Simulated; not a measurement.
The coordinates of a crystal:

```
Si C
1.0
     4.35679    0.00000    0.00000
     0.00000    4.35679    0.00000
     0.00000    0.00000    4.35679
Si C
4 4
Direct
  0.25000 0.75000 0.75000
  0.25000 0.25000 0.25000
  0.75000 0.75000 0.25000
  0.75000 0.25000 0.75000
  0.00000 0.00000 0.00000
  0.00000 0.50000 0.50000
  0.50000 0.00000 0.50000
  0.50000 0.50000 0.00000
```

Question: Give a crystallographic description of this input.

Answer: The stoichiometry is SiC. The atoms follow space group F-43m (No. 216); the Bravais lattice is face-centred cubic. Type of structure: zinc blende (sphalerite type). The cell comprises 4 formula units: 4 Si, 4 C. Si is coordinated by four C in a tetrahedral arrangement at 1.89 Å. C bonds to four Si in a tetrahedral arrangement at 1.89 Å. The bonds build a three-dimensional framework.

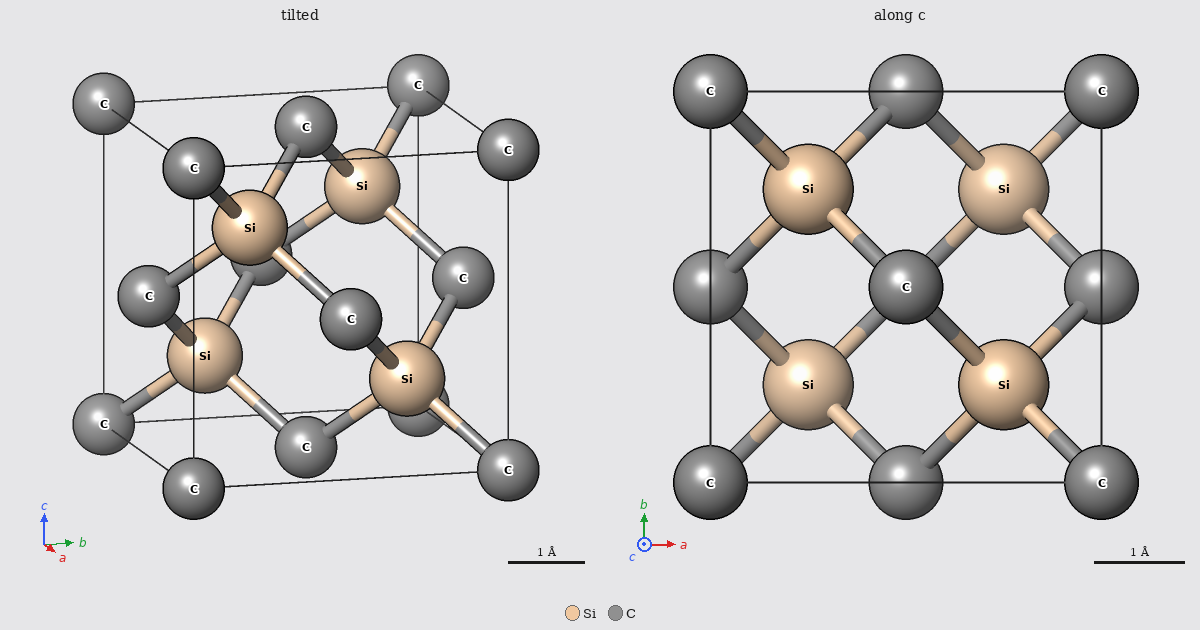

A ball-and-stick rendering, viewed slightly off an axis and along the c axis. Thin lines show the conventional unit cell, with boundary atoms drawn in all their periodic places.

Provenance: a structure listed in the Materials Project. Earlier steps of the study, as a rule a relaxation of our own, may have changed the cell and positions, so they can lie some per cent off the listed ones. It was run through an electronic-structure code as a DFT input.

Cost: the PBEsol single point behind this (32 atoms in its input) took 2.8 s of wall time on 8 threads of Arm Neoverse N1, with a peak memory of 0.64 GiB. The command was `dft run input.yaml --threads 8 --pin off --max-ram 16384MiB --backend cpu --events-out ev --progress --plain --runs-dir out`. The host was shared, and the program was a development build.
